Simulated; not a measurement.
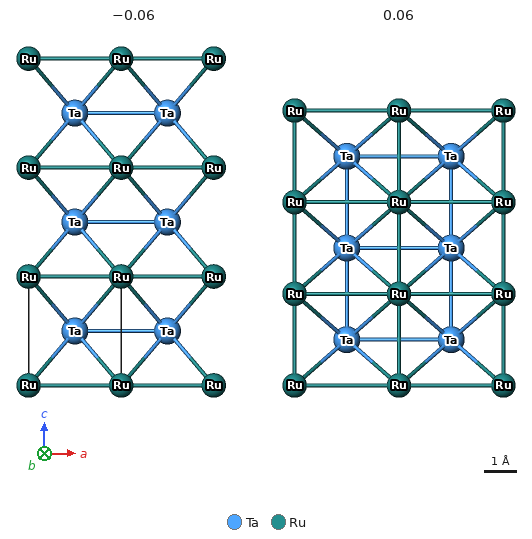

Solid TaRu (set up in Pm-3m), under biaxial strain in the a–b plane (c relaxed, atoms fixed by symmetry), with energies (extrapolated to zero smearing) counted from the relaxed crystal, which is the row at zero. The picture shows the first and the last member. The picture is a ball-and-stick view of the cell of the calculation, repeated 2 × 1 × 3 with one cell outlined, seen along the b axis.

Computed with an electronic-structure code: DFT r2SCAN, scalar-relativistic, plane waves, PAW. (plane-wave cutoff 500 eV; k-point mesh 16 × 16 × 16; occupations gaussian; smearing width 0.1 eV; no spin polarisation; force threshold 0.008 eV/Å)

```csv
strain,energy (meV/atom),a (Å),c (Å)
−0.06,−12.20,2.966,3.490
−0.04,−37.09,3.029,3.413
−0.02,−29.08,3.092,3.332
0.0,0.00,3.155,3.155
0.02,−9.23,3.218,3.038
0.04,?,?,?
0.06,52.48,3.344,2.936
```

> Estimate the missing row from the others, and compare with the calculation.

A parabola through three neighbouring rows (0.0, 0.02, 0.06) gives, with Lagrange weights, (−0.3333)(0.00) + (1.0000)(−9.23) + (0.3333)(52.48) = 8.26 meV/atom. The calculation gives 7.80 meV/atom (a = 3.281 Å, c = 2.985 Å). The estimate is 0.46 meV/atom too high. Both neighbours of the unstrained cell lie lower, so it is unstable to this strain at this level. From the first member to the last: Ru–Ru 3.490 → 2.936 Å, Ta–Ta 3.490 → 2.936 Å, Ru–Ru 2.966 → 3.344 Å.

The whole series:

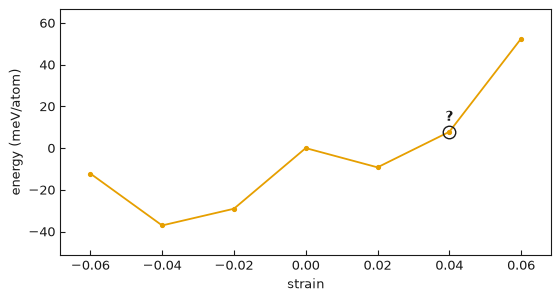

Wall time of the runs with 2 atoms in the input, where recorded: r2SCAN single point, 6.3 s; r2SCAN cell relaxation (6 runs), 90 s to 1.8 min each. They ran on one thread of Intel Xeon 6975P-C (Granite Rapids). Launch command: `dft run input.yaml --threads 1 --pin off --max-ram 2560MiB --backend cpu --events-out ev --progress --plain --runs-dir out`. The times give a sense of scale, and aren't a controlled comparison. The hosts were shared with other jobs. The program was a development build.
